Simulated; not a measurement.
F

```
CELL_PARAMETERS angstrom
5.36343 0.00000 -0.26746
0.00000 3.10340 0.00000
-1.83546 0.00000 7.01898
ATOMIC_POSITIONS crystal
F 0.08273 0.00000 0.09519
F 0.58273 0.50000 0.09519
F 0.41727 0.50000 0.90481
F 0.91727 0.00000 0.90481
F 0.49558 0.00000 0.59534
F 0.99558 0.50000 0.59534
F 0.00442 0.50000 0.40466
F 0.50442 0.00000 0.40466
```

Space group C2/m.

Level of theory: DFT r2SCAN, scalar-relativistic, plane waves, PAW.

What can the converged valence pseudo-density and electron localisation function tell about the bonding?

F–F (1.40 Å): ρ at the midpoint is about 2.1 e/Å³; the ELF peaks at about 0.60 between the atoms.

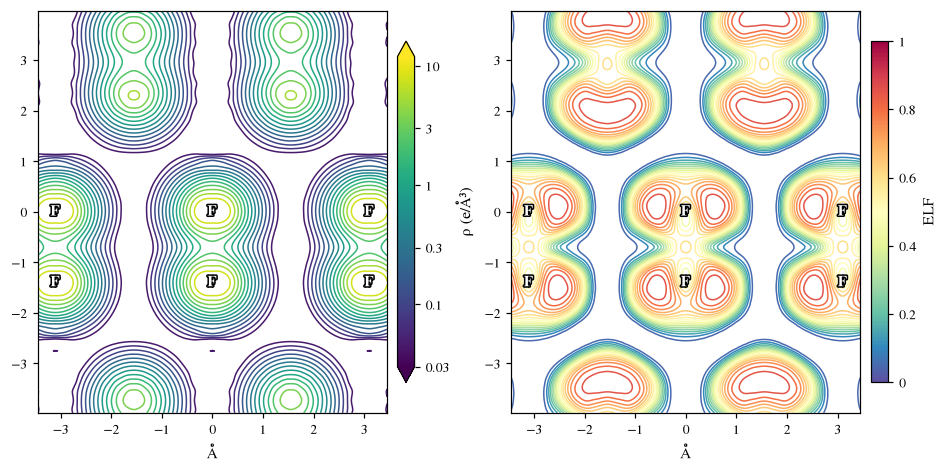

Computed valence pseudo-density and electron localisation function on the (100) plane of the conventional cell, in this order. Atoms just off the plane (F, 0.4 Å away) can leave unmarked features too.

Timing: the r2SCAN single point behind this (4 atoms in its input) took 2 min of wall time on one thread of Intel Xeon at 2.5 GHz (Skylake/Cascade Lake), with a peak memory of 0.57 GiB. The host was shared, so the time is rough. The program was a development build.
